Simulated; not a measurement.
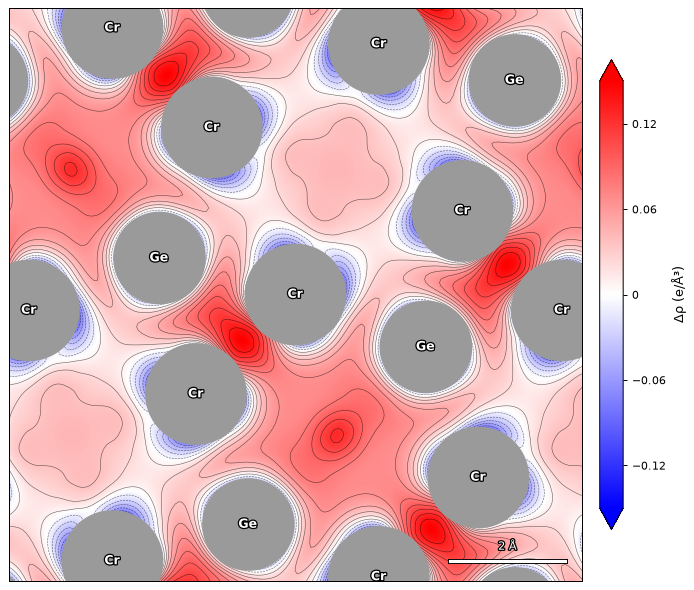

Figure 1: Cr5Ge3. Bonding charge density, ρ(crystal) − Σ ρ(neutral atoms): a map on the (001) plane of the conventional cell, with grey discs over the atomic cores. Cores are masked to 0.9 Å (Cr) and 0.8 Å (Ge).

Space group I4/mcm; computed without spin polarisation. The cell comes from a database of computed structures, not from a measurement.

All numbers below come from DFT PBE, scalar-relativistic, plane waves, PAW.

The plotted fields are those of the smooth pseudo-waves, so they aren't physical inside the PAW spheres.

**What does the deformation density say about the bonding?**

Cr–Cr (2.36 Å): Δρ is +0.13 e/Å³ at the midpoint, where it peaks: a build-up of bond charge (this contact isn't in the plane drawn).
Ge–Ge (2.36 Å): Δρ is +0.04 e/Å³ at the midpoint (this contact isn't in the plane drawn).
Cr–Ge (2.46 Å): Δρ is +0.05 e/Å³ at the midpoint.
Over the whole cell, outside the masked cores, the largest gain, 0.15 e/Å³, lies 1.2 Å from a chromium nucleus, and the largest loss lies at the edge of the masked core of Cr.
The rearranged charge, half the integral of |Δρ|, is about 0.30 e an atom.
Bader charges: Cr +0.35 to +0.44 and Ge −0.72 to −0.66 e. Among metals such charges hang on how the charge between the atoms is shared out.

The run behind this (16 atoms in its input) took 2 min of wall time on 4 threads of Arm Neoverse N1, with a peak memory of 1.7 GiB. Launch command: `dft run input.yaml --threads 4 --pin off --max-ram 8192MiB --backend cpu --events-out ev --progress --plain --runs-dir out`. The host was shared, and the program was a development build.
